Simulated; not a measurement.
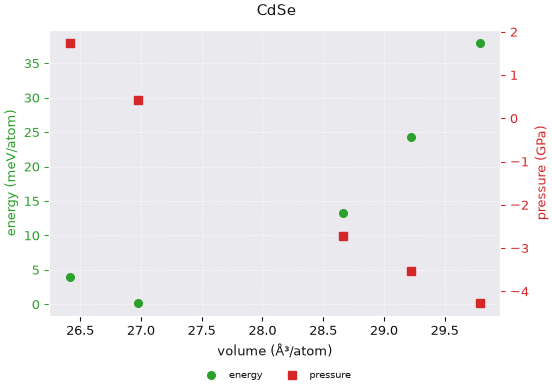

The plot gives the computed energy and pressure against volume for CdSe, space group P6_3mc (No. 186).

Cell as given: a = 4.300 Å, b = 4.300 Å, c = 7.020 Å, α = 90.00°, β = 90.00°, γ = 120.00°; 4 atoms.

Calculation: all-electron LAPW DFT, no spin polarisation; energies at scaled volumes of the given cell, shape and fractions fixed, counted from the fit's minimum, third-order Birch-Murnaghan fit. Level: LDA.

- k mesh: 7×7×4
- occupations: Fermi–Dirac
- smearing width: 0.05 eV
- potentials: all electron LAPW, scalar relativistic
- program settings: basis error eV/atom 0.002

The points at volume 27.54 Å³/atom and 28.10 Å³/atom are left out of the plot. What values does the calculation give there?

| volume (Å³/atom) | energy (meV/atom) | pressure (GPa) |
| --- | --- | --- |
| 27.54 | 0.87 | −0.74 |
| 28.10 | 5.35 | −1.78 |

Limits of the calculation: the atomic fractions, and in a volume scan the shape, are frozen while scaling, which makes layered, chain and framework solids too stiff.

A run of the LDA equation of state behind this (4 atoms in its input) needed 3.8 min on 2 threads of AMD EPYC 7R43 (Zen 3). The host was shared, so the time is rough. The program was a development build.
